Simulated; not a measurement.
## Single-point calculation of MnO2

- system: MnO2 (C2/m, 9 atoms in the cell)
- method: DFT PBE, scalar-relativistic, plane waves, PAW, spin-polarised

The structure derives from an entry of the Crystallography Open Database. Figures and captions count atoms from 1; the log counts them from 0 in places.

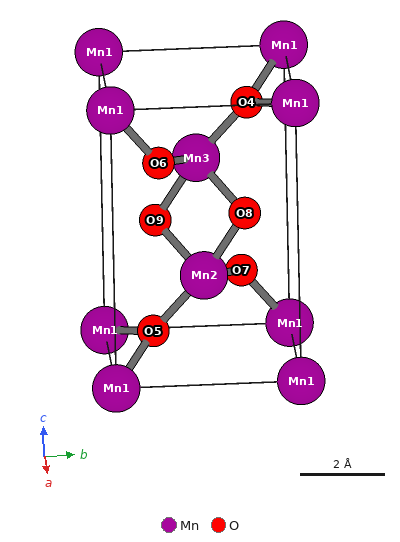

Figure 1. The structure (ball-and-stick view of the cell of the calculation, seen at an oblique angle; atoms are numbered from 1 in the order of the input). Near neighbours in the crystal (not all of them lie inside the picture): Mn has 6 O at 1.90 to 1.93 Å; O has 3 Mn at 1.90 to 1.93 Å.

**Input file**
```yaml
crystal:
  lattice:
    - [0.0, 2.867, 0.0]
    - [-0.0389203483, 0.0, 4.4598301769]
    - [6.85, -1.4335, 0.0]
  atoms:
    - { symbol: Mn, position: [0.0, 0.0, 0.0], spin: 4.0 }
    - { symbol: Mn, position: [0.661, 0.506, 0.322], spin: 4.0 }
    - { symbol: Mn, position: [0.339, 0.494, 0.678], spin: 4.0 }
    - { symbol: O, position: [0.4465, 0.768, 0.893] }
    - { symbol: O, position: [0.5535, 0.232, 0.107] }
    - { symbol: O, position: [0.8905, 0.26, 0.781] }
    - { symbol: O, position: [0.1095, 0.74, 0.219] }
    - { symbol: O, position: [0.783, 0.726, 0.566] }
    - { symbol: O, position: [0.217, 0.274, 0.434] }
magnetization:
  spin_polarized: true
basis:
  ecutwfc: 420
  fft_grid_basis: typed
kpoints:
  mp_grid: { grid: [10, 6, 10] }
hamiltonian:
  xc: pbe
  pseudopotentials: { kind: paw }
scf:
  occupations: { method: gaussian, width: 0.05 }
output:
  forces: true
  stress: true
  eigenvalues: true
  bader: true
  write_density: true
  volumetric_format: npy
  populations: true
  elf: true
```

Run as:
```bash
dft run input.yaml --threads 2 --pin off --max-ram 4096MiB --backend cpu --events-out ev --progress --plain --runs-dir out
```

**Output**
```
Engine: dft, aarch64-unknown-linux-gnu
Pseudopotentials: kind: paw
Pseudopotential: Mn, paw, valence charge 15, recommended cutoff 420 eV (normal), Mn.paw
Pseudopotential: O, paw, valence charge 6, recommended cutoff 420 eV (normal), O.paw
Functional definition: PBE
  parameter kappa = 0.804
  parameter beta = 0.06672455060314922
  exchange = pbe_x(kappa = kappa, mu = beta*pi^2/3)
  correlation = pbe_c(beta = beta)
Crystal: 9 atoms, lattice volume = 87.586 Å³
Basis set: ecut = 420 eV, 1709 PW (Γ), exchange–correlation on 40×60×96 points (8 copies of the dense FFT grid, shifted against one another)
Bands: 56, of which v1, the nominal top of the filled ones, is band 41 counted from 1 (40 counted from 0)
Symmetry: 4 space group operations
Space group: C2/m (ITA 12), of the structure as read, at distance tolerance 4.4e-5 Å
Magnetic group: BNS 12.58 (UNI 65), of the structure as read, at distance tolerance 4.4e-5 Å
k-points: 172 of 600
Non-local potential: Mn, projectors of the file, l = 0: 3, l = 1: 2, l = 2: 3, l = 3: 1
Non-local potential: O, projectors of the file, l = 0: 2, l = 1: 2, l = 2: 1
PAW form: soft (Blöchl's): semilocal exchange-correlation on the pseudo side does not see the compensation charge
PAW one-centre angular grid: Mn, 590 points (default); XC on 64 Gauss nodes
PAW one-centre angular grid: O, 110 points (default); XC on 64 Gauss nodes
Initial density: superposition of atomic densities (chi_scale 0.1, normalization cell, long waves kept (reshape's long-wave potential 0.07 eV rms))
Starting moments: Σ|m| = 12 μB on 3 of 9 sites
Initial wavefunctions: pseudopotential atomic-orbital guess
Functional: x = pbe(κ = 0.804, μ = 0.2195149727645171), c = pbe(β = 0.06672455060314922)
SCF iter   1: F=—  HF=-15100.781866 eV  |F-HF|=—  |Δ(HF+E_count)|=         —  Δρ=8.13e-2 (↑5.26e-2 ↓8.13e-2)  dr2=8.01e0  dr2_m=1.80e0  M=9.000 μB ∫|m|=9.573 μB  β_m=0.30  ethr=3.10e-3  ⟨swp⟩=6.5  Hψ=70119  notcnv=0  defer=27
Mixer restart at iter 1: flushing history
preconditioner: auto → Resta (q_TF=auto, 2.693 Å⁻¹)  ε∞=7.5  [insulator: Δε(μ)=0.151 eV  Ē_g=11.734 eV  σ=0.050 eV  W_gap=0.97  n_scr=30 (ndim 8)  ℏωp=30.0 eV  f_vac=0.005  D(μ)=0.01/eV (n_scr^D=0)  ε∞_Penn≈7.5]
spin=Collinear: Resta preconditioning applied to the charge; magnetization (m = ρ↑ − ρ↓) channel mixes plain (no charge-response kernel on spin).
SCF iter   2: F=—  HF=-15101.143892 eV  |F-HF|=—  |Δ(HF+E_count)|=   3.62e-1  Δρ=4.87e-2 (↑4.18e-2 ↓4.87e-2)  dr2=1.85e0  dr2_m=1.20e0  M=9.000 μB ∫|m|=9.435 μB  β_m=0.47  ethr=3.10e-3  ⟨swp⟩=3.2  Hψ=37069  notcnv=0  defer=1720
SCF iter   3: F=—  HF=-15101.003466 eV  |F-HF|=—  |Δ(HF+E_count)|=   1.40e-1  Δρ=2.55e-2 (↑1.76e-2 ↓2.55e-2)  dr2=9.67e-1  dr2_m=2.15e-1  M=9.000 μB ∫|m|=9.329 μB  β_m=0.53  ethr=2.28e-3  ⟨swp⟩=3.0  Hψ=35568  notcnv=0  defer=1720
SCF iter   4: F=—  HF=-15100.999215 eV  |F-HF|=—  |Δ(HF+E_count)|=   4.25e-3  Δρ=6.05e-3 (↑6.05e-3 ↓5.73e-3)  dr2=9.67e-2  dr2_m=9.05e-3  M=9.000 μB ∫|m|=9.212 μB  β_m=0.59  ethr=1.19e-3  ⟨swp⟩=2.8  Hψ=34243  notcnv=0  defer=1720
SCF iter   5: F=—  HF=-15100.986832 eV  |F-HF|=—  |Δ(HF+E_count)|=         —  Δρ=5.29e-3 (↑5.29e-3 ↓3.53e-3)  dr2=4.74e-2  dr2_m=2.38e-3  M=9.000 μB ∫|m|=9.189 μB  β_m=0.59  ethr=1.19e-4  ⟨swp⟩=2.3  Hψ=30006  notcnv=0  defer=1719
Mixer restart at iter 5: flushing history
SCF iter   6: F=—  HF=-15100.999539 eV  |F-HF|=—  |Δ(HF+E_count)|=   1.27e-2  Δρ=1.57e-3 (↑1.53e-3 ↓1.57e-3)  dr2=9.31e-3  dr2_m=5.42e-4  M=9.000 μB ∫|m|=9.192 μB  β_m=0.61  ethr=5.85e-5  ⟨swp⟩=2.1  Hψ=30987  notcnv=0  defer=1719
SCF iter   7: F=—  HF=-15101.006133 eV  |F-HF|=—  |Δ(HF+E_count)|=   6.59e-3  Δρ=1.01e-3 (↑1.01e-3 ↓8.80e-4)  dr2=3.91e-3  dr2_m=1.04e-4  M=9.000 μB ∫|m|=9.188 μB  β_m=0.79  ethr=1.15e-5  ⟨swp⟩=2.6  Hψ=31181  notcnv=0  defer=1719
SCF iter   8: F=—  HF=-15101.008631 eV  |F-HF|=—  |Δ(HF+E_count)|=   2.50e-3  Δρ=3.14e-4 (↑3.14e-4 ↓3.01e-4)  dr2=5.36e-4  dr2_m=2.76e-6  M=9.000 μB ∫|m|=9.186 μB  β_m=0.87  ethr=4.82e-6  ⟨swp⟩=2.0  Hψ=26858  notcnv=0  defer=1719
SCF iter   9: F=—  HF=-15101.008789 eV  |F-HF|=—  |Δ(HF+E_count)|=   1.57e-4  Δρ=1.66e-4 (↑1.66e-4 ↓1.40e-4)  dr2=7.12e-5  dr2_m=1.39e-6  M=9.000 μB ∫|m|=9.186 μB  β_m=0.85  ethr=6.62e-7  ⟨swp⟩=2.0  Hψ=26956  notcnv=0  defer=1719
SCF iter  10: F=—  HF=-15101.008828 eV  |F-HF|=—  |Δ(HF+E_count)|=   3.96e-5  Δρ=1.04e-4 (↑1.03e-4 ↓1.04e-4)  dr2=2.99e-5  dr2_m=9.20e-7  M=9.000 μB ∫|m|=9.186 μB  β_m=0.87  ethr=8.79e-8  ⟨swp⟩=2.0  Hψ=31894  notcnv=0  defer=1719
SCF iter  11: F=—  HF=-15101.008832 eV  |F-HF|=—  |Δ(HF+E_count)|=   4.07e-6  Δρ=4.91e-5 (↑4.31e-5 ↓4.91e-5)  dr2=5.70e-6  dr2_m=3.99e-7  M=9.000 μB ∫|m|=9.186 μB  β_m=0.90  ethr=3.70e-8  ⟨swp⟩=2.4  Hψ=31839  notcnv=0  defer=1719
SCF iter  12: F=—  HF=-15101.008833 eV  |F-HF|=—  |Δ(HF+E_count)|=   1.03e-6  Δρ=2.48e-5 (↑2.48e-5 ↓1.84e-5)  dr2=1.29e-6  dr2_m=1.50e-8  M=9.000 μB ∫|m|=9.186 μB  β_m=0.95  ethr=7.04e-9  ⟨swp⟩=2.0  Hψ=32627  notcnv=0  defer=1719
SCF iter  13: F=—  HF=-15101.008834 eV  |F-HF|=—  |Δ(HF+E_count)|=   2.47e-7  Δρ=5.83e-6 (↑5.83e-6 ↓4.54e-6)  dr2=8.04e-8  dr2_m=1.32e-9  M=9.000 μB ∫|m|=9.186 μB  β_m=0.98  ethr=1.60e-9  ⟨swp⟩=2.3  Hψ=30506  notcnv=0  defer=1719
SCF iter  14: F=-15101.008834 eV  HF=-15101.008834 eV  |F-HF|=4.00e-8  |Δ(HF+E_count)|=   4.72e-8  Δρ=4.18e-6 (↑3.76e-6 ↓4.18e-6)  dr2=4.65e-8  dr2_m=4.28e-10  M=9.000 μB ∫|m|=9.186 μB  ethr=9.92e-11  ⟨swp⟩=10.0  Hψ=83470  notcnv=0
SCF 1 converged in 14 iterations: F = -15101.008834 eV  dr2 = 4.65e-8
  greatest PAW one-centre occupation: 1.000 electrons in one spin orbital (limit 2), on the Mn atom at site 0 (counted from 0), in its partial waves of l = 0
```

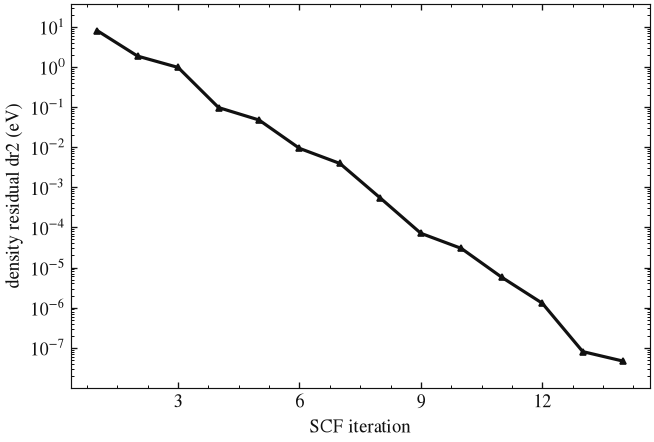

Figure 2. Convergence of the self-consistent field: density residual dr2 against the SCF iteration. The residual falls at every step.

```
WARN: an SCF from ferrimagnetic starting moments (-4.00, 4.00, 4.00, 0.00, 0.00, 0.00, 0.00, 0.00, 0.00 Bohr magnetons, atom by atom) was not made, by what the run has read of turns of its moments that order reads lower: the deck asks for what bars it, or types moments that do (magnetization.spin_polarized, in the input reference, names some of the keys), or the run goes by scf.lower_state_search: light, the default, which as a rule tries one only behind a close that has lost an order of both signs, or on which an open d or half-filled 4f shell of a PAW file has lost a moment that was set nearer to Hund's than to what is left; or, under a Hubbard U, one that names an f shell that the input leaves bare beside given moments, or a larger moment for a shell of low spin that is given one. standard, with a start from the atoms, tries one behind each close (in a relaxation, ahead of its steps or at their end). To set out from that order, type those moments (crystal.atoms[].spin; where shells were raised to Hund's moment, beside crystal.symmetry.detect: false) under scf.lower_state_search: light. The bands of the close that named these starting moments, or of the one ahead of a search that led to it (under cold or Methfessel-Paxton smearing those of the Gaussian ahead of it) read a cost of -269.52 meV for the turn to them, carried on from a small turn (-269.52 by the pairs of d shells alone)
SCF converged after 14 iterations
Magnetization: 9.0000 μB (45.0000 up, 36.0000 down)
Absolute magnetization: 9.2053 μB (∫|ρ↑−ρ↓|, with the PAW one-centre terms)
Spin contamination: 0.1021 ħ² per cell (⟨S²⟩ above its minimum at these occupations)
Per-site moments (μB) at R_I (Å): [(2.4372905795532263, 0.7854289318771317), (2.452207248067242, 0.7860222943293714), (2.452207248067242, 0.7860222943293714), (0.09911444013526889, 0.7860222943293714), (0.09911444013526874, 0.7860222943293714), (0.09432333866801516, 0.7854289318771317), (0.094323338668015, 0.7854289318771317), (0.034033055414014975, 0.7964251016436061), (0.03403305541401466, 0.7964251016436062)]
Free energy (F): -15101.008834 eV
Harris-Foulkes:  -15101.008834 eV  (|F-HF|=4.00e-8)
Internal energy: -15101.008834 eV  (E = F + TS)
E sigma→0 (E₀):  -15101.008834 eV
Fermi energy:    10.245080 eV
--- Per-component energies (eV) ---
  E_band       = -936.677992
  E_kinetic    = 1943.623329
  E_local      = -8710.376206  (includes V_loc(G=0)·N_el)
  E_nonlocal   = 1000.373870
  E_hartree    = 3453.307766
  E_xc         = -780.408493
  E_vxc        = -997.117931  (∫ρ·V_xc dr)
  E_paw        = -4832.263353  (= ΣΔE_a)
  E_vpaw       = -1079.795293  (= ΣTr[D̂ρ^β])
  E_aug_tail   = 0.014504  (compensation charges beyond the density's cutoff)
  E_ewald      = -7175.280251
  E_smearing   = -0.000000  (= −TS)
  E_closure    = -0.000000  (closes the sum)
  Σ components = -15101.008834   (vs F -15101.008834, Δ=0.00e0)
--- Forces (eV/Å), atoms counted from 1 ---
  atom   1  Mn     0.00000000     0.00000000     0.00000000
  atom   2  Mn    -0.65123764     0.00000000    -0.19665209
  atom   3  Mn     0.65123764     0.00000000     0.19665209
  atom   4  O      0.22797699     0.00000000     0.46524523
  atom   5  O     -0.22797699     0.00000000    -0.46524523
  atom   6  O     -0.47237127     0.00000000     0.45443292
  atom   7  O      0.47237127     0.00000000    -0.45443292
  atom   8  O     -0.47882839     0.00000000    -1.27828924
  atom   9  O      0.47882839     0.00000000     1.27828924
  max |Σ_I F_I| component: 5.55e-17 eV/Å
--- Stress (GPa, compression-positive) ---
        3.389711       0.000000      -0.128948
        0.000000      -2.380580       0.000000
       -0.128950       0.000000      -5.652401
  P = ⅓ Tr σ = -1.5478 GPa (-15.478 kbar)
--- Band table (eV; the first three rows and the last of 344) ---
  k-point 0 ↑: bands = ["-71.9094", "-71.8543", "-71.8442", "-40.6269", "-40.5891", "-40.5848", "-40.5616", "-40.5412", "-40.5277", "-40.5072", "-40.4798", "-40.4730", "-9.7740", "-8.5635", "-8.5090", "-7.7607", "-7.7330", "-7.6818", "2.8101", "3.1924", "3.4507", "3.7818", "4.4259", "4.5498", "4.6290", "4.7383", "4.9560", "5.5531", "5.6893", "6.3017", "6.4776", "7.2760", "7.3504", "7.4339", "7.9124", "8.1062", "8.3628", "8.3655", "8.4053", "8.4387", "8.4821", "8.8509", "8.8572", "9.3637", "9.7270", "10.5433", "11.7845", "12.3081", "12.3947", "12.4703", "13.1459", "17.2498", "20.4700", "20.6683", "20.7271", "23.3363"]
  k-point 1 ↑: bands = ["-71.9094", "-71.8543", "-71.8442", "-40.6270", "-40.5896", "-40.5844", "-40.5616", "-40.5412", "-40.5274", "-40.5075", "-40.4798", "-40.4729", "-9.7579", "-8.7126", "-8.3763", "-7.7632", "-7.7305", "-7.6792", "2.7898", "3.1942", "3.3797", "3.8412", "4.4279", "4.5416", "4.6301", "4.7404", "4.9776", "5.4718", "5.8677", "6.3136", "6.5047", "7.1963", "7.3618", "7.3820", "7.8920", "8.1273", "8.2403", "8.3401", "8.4116", "8.4411", "8.5914", "8.7953", "8.9078", "9.3631", "9.7300", "10.5629", "11.8051", "12.2966", "12.4082", "12.4618", "13.1191", "17.3121", "20.2563", "20.7034", "20.8901", "23.2673"]
  k-point 2 ↑: bands = ["-71.9094", "-71.8543", "-71.8442", "-40.6270", "-40.5906", "-40.5834", "-40.5616", "-40.5412", "-40.5264", "-40.5085", "-40.4800", "-40.4727", "-9.7102", "-8.8924", "-8.2460", "-7.7685", "-7.7256", "-7.6713", "2.7221", "3.2036", "3.2960", "3.9056", "4.4337", "4.5217", "4.5500", "4.7440", "5.1367", "5.4591", "6.1411", "6.3552", "6.5752", "7.0362", "7.2516", "7.3229", "7.8265", "8.0668", "8.1781", "8.2841", "8.3568", "8.5370", "8.7132", "8.7505", "8.9211", "9.3630", "9.7386", "10.6180", "11.8627", "12.2786", "12.4211", "12.4500", "13.0440", "17.4934", "19.8826", "20.8762", "21.0502", "23.0799"]
  k-point 171 ↓: bands = ["-68.7676", "-68.6918", "-68.6918", "-37.6837", "-37.6298", "-37.6292", "-37.5205", "-37.4650", "-37.4644", "-37.4601", "-37.3681", "-37.3679", "-8.0918", "-8.0791", "-7.8342", "-7.8155", "-7.6819", "-7.6512", "3.7395", "3.8764", "4.0472", "4.2382", "4.5813", "4.7761", "5.1398", "5.2344", "5.7619", "6.0027", "6.3928", "6.5581", "6.9297", "7.1062", "7.8984", "8.1420", "8.6195", "8.6596", "10.6855", "10.7498", "11.1197", "11.3757", "11.3826", "11.4513", "11.5875", "11.8679", "11.9365", "12.4807", "12.5954", "13.1905", "13.3656", "14.0756", "14.1576", "21.7853", "22.0546", "22.2214", "23.1492", "23.7791"]
--- Löwdin populations: 9 sites ---
  site symbol       q [e]    m [muB]
     0     Mn     13.6157     2.7438
     1     Mn     13.6421     2.7661
     2     Mn     13.6421     2.7661
     3      O      6.6526     0.1399
     4      O      6.6526     0.1399
     5      O      6.6488     0.1338
     6      O      6.6488     0.1338
     7      O      6.5924     0.0601
     8      O      6.5924     0.0601
  spilling = 0.003856 (of n_electrons = 81.000000)
--- Bader charges: 9 sites ---
  site symbol  charge [e]  shift [e]    m [muB]
     0     Mn      1.9066     0.0087     2.7389
     1     Mn      1.8606     0.0084     2.7605
     2     Mn      1.8606     0.0084     2.7605
     3      O     -0.9623     0.0043     0.1515
     4      O     -0.9623     0.0043     0.1515
     5      O     -0.9587     0.0043     0.1468
     6      O     -0.9587     0.0043     0.1468
     7      O     -0.8929     0.0041     0.0718
     8      O     -0.8929     0.0041     0.0718
  estimated error of the sums over rays = 3.4e-4 e
```

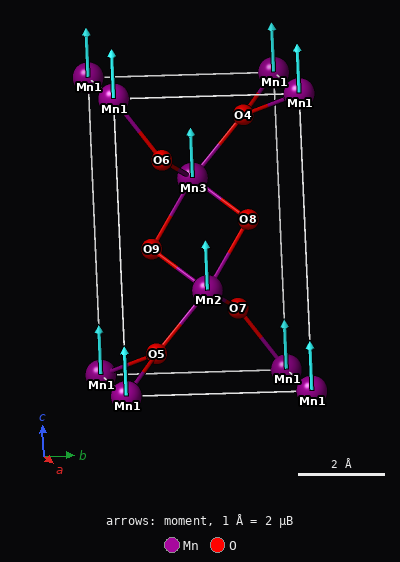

Figure 3. Magnetic moments of the sites as teal arrows (ball-and-stick view of the cell of the calculation, seen slightly off an axis; atoms are numbered from 1 in the order of the input); small moments hardly show. The run is collinear, so the axis drawn is arbitrary. Site moments: Mn2, Mn3 (2.45 μB); Mn1 (2.44 μB); O4, O5 (0.10 μB); O6, O7 (0.09 μB). They are counted near the atoms and needn't add up to the moment of the cell.

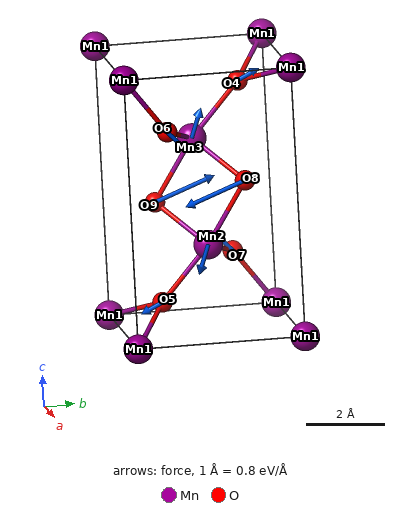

Figure 4. Forces on the atoms as blue arrows (ball-and-stick view of the cell of the calculation, seen slightly off an axis; atoms are numbered from 1 in the order of the input). The largest act on O8, O9 (1.37 eV/Å); Mn2, Mn3 (0.68 eV/Å); O6, O7 (0.66 eV/Å); O4, O5 (0.52 eV/Å). The geometry is not a stationary point of this energy.

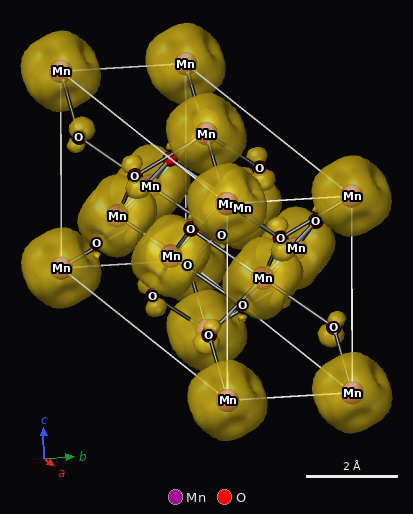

Figure 5. Isosurface of the spin density (up minus down) at +0.2 e/Å³ (yellow), seen slightly off an axis. Sticks mark near contacts. The outline is the cell set on symmetry axes. The cell of the calculation (9 atoms) carries 9.0 μB net. The fields are those of the smooth PAW valence density.

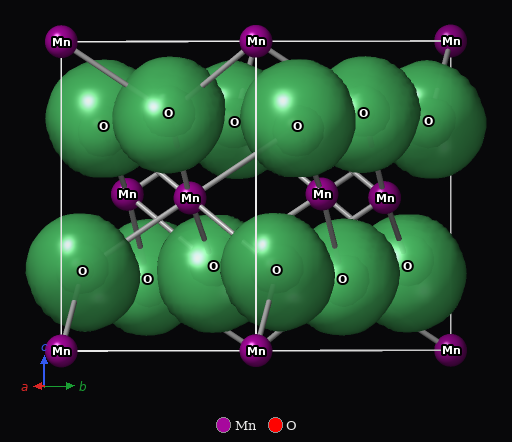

Figure 6. Isosurface of the electron localisation function at 0.7 (green), seen along [110]. Core shells and regions of very low density are left out. Sticks mark near contacts. The outline is the cell set on symmetry axes. Profiles from the grid: Mn–O (1.90 Å): the ELF is about 0.25 at the midpoint.

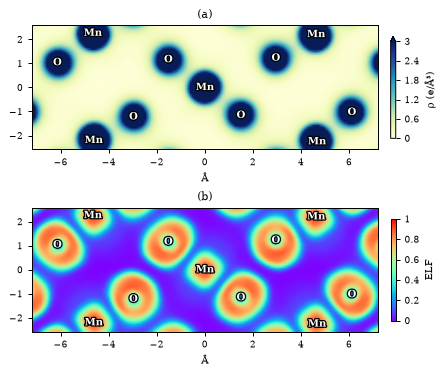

Figure 7. (a) valence pseudo-density; (b) ELF on the (010) plane of the conventional cell. The section cuts through Mn and O sites. Mn–O (1.90 Å): ρ is about 0.77 e/Å³ halfway; the ELF is about 0.25 at the midpoint. Away from the nuclei the density in this plane falls to 0.02 e/Å³ at its lowest. The strong features right at Mn lie inside the PAW spheres (semicore, d or f shells) and say nothing about bonding.

**Summary**

| quantity | value |
| --- | --- |
| outcome | converged |
| space group (tolerance 0.01 Å) | C2/m (12) |
| electrons treated | 81 |
| free energy | −15101.0088 eV |
| Fermi energy | 10.245 eV |
| gap on the k-point mesh | 0.43 eV |
| net moment of the cell | 9.00 μB |
| integrated absolute moment | 9.21 μB |
| pressure | −1.55 GPa |
| largest force (length of the vector) | 1.365 eV/Å |
| hardware | 2 threads of Arm Neoverse N1, 98 GiB of memory available, shared host |
| wall time | 3.6 min (CPU time 7.1 min) |
| peak memory | 1.2 GiB |

**Remarks**

The electronic state found may not be the lowest one. The program warns: another magnetic order may lie lower. Semilocal DFT without U tends to delocalise the d electrons of such compounds and to underestimate the gap.
